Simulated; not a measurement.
System: YOF.

Input file:

```
crystal:
  lattice:
    - [1.8681530309, 1.0785786553, 6.1878476829]
    - [-1.8681530309, 1.0785786553, 6.1878476829]
    - [0.0, -2.1571573106, 6.1878476829]
  atoms:
    - { symbol: "Y", position: [0.2418246182, 0.2418246182, 0.2418246182] }
    - { symbol: "Y", position: [0.7581753818, 0.7581753818, 0.7581753818] }
    - { symbol: O, position: [0.1211774892, 0.1211774892, 0.1211774892] }
    - { symbol: O, position: [0.8788225108, 0.8788225108, 0.8788225108] }
    - { symbol: F, position: [0.369655573, 0.369655573, 0.369655573] }
    - { symbol: F, position: [0.630344427, 0.630344427, 0.630344427] }
basis:
  ecutwfc: 420
kpoints:
  mp_grid: { grid: [6, 6, 6] }
hamiltonian:
  xc: lda
scf:
  occupations: { method: gaussian, width: 0.02 }
output:
  forces: true
  stress: true
  eigenvalues: true
  write_density: true
  write_potential: true
  elf: true
  volumetric_format: npy
relax:
  adjacent_minimum: "off"
  f_tol: 0.005
  max_steps: 80
  cell: { stress_tol: 0.05 }
```

Launched as:

```sh
dft run input.yaml --threads 2 --pin off --max-ram 5120MiB --backend cpu --events-out ev --progress --plain --runs-dir out
```

Below, planes, directions and counts refer to the conventional cell (a = 3.74 Å, b = 3.74 Å, c = 18.57 Å, α = 90.00°, β = 90.00°, γ = 120.00°).

The fields are those of the relaxed geometry.

Space group R-3m.

Level of theory: DFT LDA, scalar-relativistic, plane waves, PAW.

Question: What will maps of the valence pseudo-density and electron localisation function show?

Answer: Y–O (2.24 Å): ρ at the midpoint is about 0.48 e/Å³; the ELF peaks at about 0.85 in the valence shell of O, 0.6 Å from its nucleus, and drops to about 0.15 between the two atoms; a closed-shell, largely ionic contact.
Y–F (2.37 Å): ρ at the midpoint is about 0.3 e/Å³; the ELF peaks at about 0.80 in the valence shell of F, 0.6 Å from its nucleus, and drops to about 0.05 between the two atoms: an ionic contact with no shared pair.

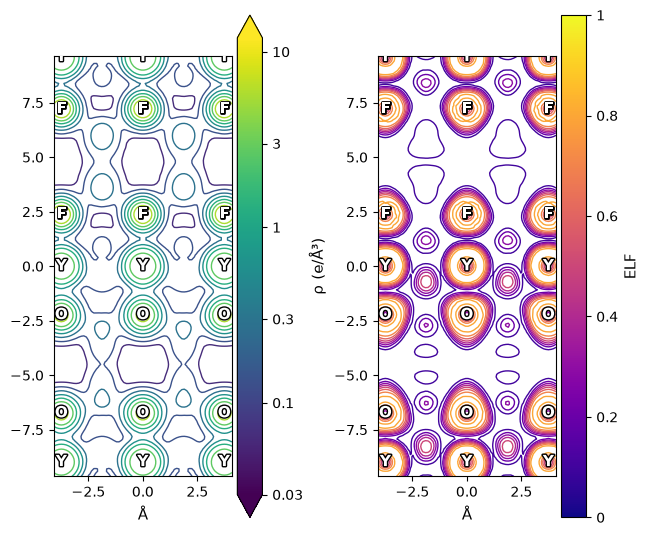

Computed valence pseudo-density and electron localisation function on the (100) plane of the conventional cell, in this order. 

Timing: the LDA cell relaxation behind this (6 atoms in its input) took 8.2 s of wall time on 2 threads of Arm Neoverse V2, with a peak memory of 0.38 GiB. The host was shared, so the time is rough. The program was a development build.
